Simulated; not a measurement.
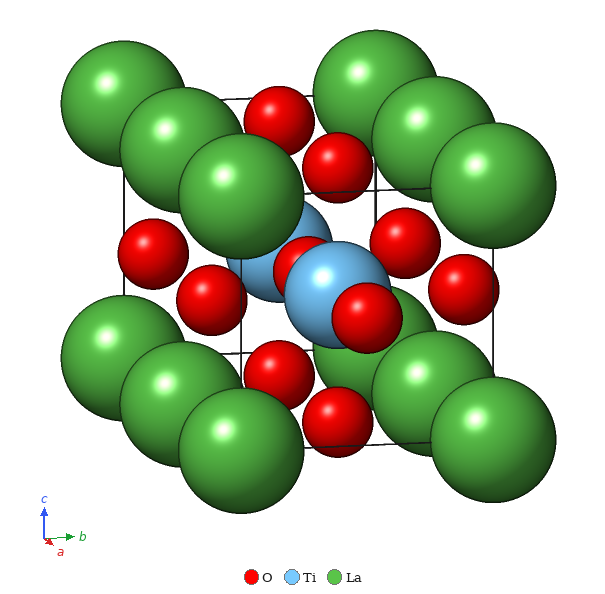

The crystal in a spheres-only representation, seen slightly off an axis. Atoms at the boundary of the simulation cell (the box) are drawn once for each face, edge or corner they touch.

```
CELL_PARAMETERS angstrom
7.92583 0.00000 0.00000
0.00000 3.96292 0.00000
0.00000 0.00000 3.96292
ATOMIC_POSITIONS crystal
O 0.25000 0.50000 0.00000
O 0.75000 0.50000 0.00000
O 0.00000 0.50000 0.50000
O 0.50000 0.50000 0.50000
O 0.25000 0.00000 0.50000
O 0.75000 0.00000 0.50000
Ti 0.25000 0.50000 0.50000
Ti 0.75000 0.50000 0.50000
La 0.00000 0.00000 0.00000
La 0.50000 0.00000 0.00000
```

Theory: DFT, PAW plane waves, PBE+U. Numerical settings: a plane-wave cutoff of 420 eV, Brillouin-zone sampling on a 3×6×6 mesh, Gaussian smearing of 0.3 eV, U = 2.42 eV and J = 0.92 eV on Ti d, collinear spins. The state is antiferromagnetic.

### What net charge does each kind of atom have (Bader)?

La +1.98 e; Ti +2.05 e; O -1.34 e.

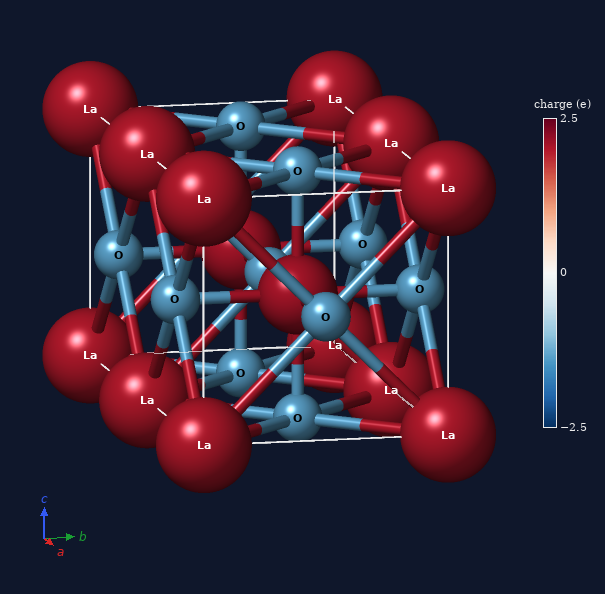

The atoms coloured by those charges.

The geometry is that of a structure as deposited in the Crystallography Open Database, scaled to 103.3 % of the listed volume, without relaxation. A calculation with the program used it as input.

Time and hardware: the run behind this (10 atoms in its input) took 2.1 min of wall time on 2 threads (processor not recorded). The program was a development build.
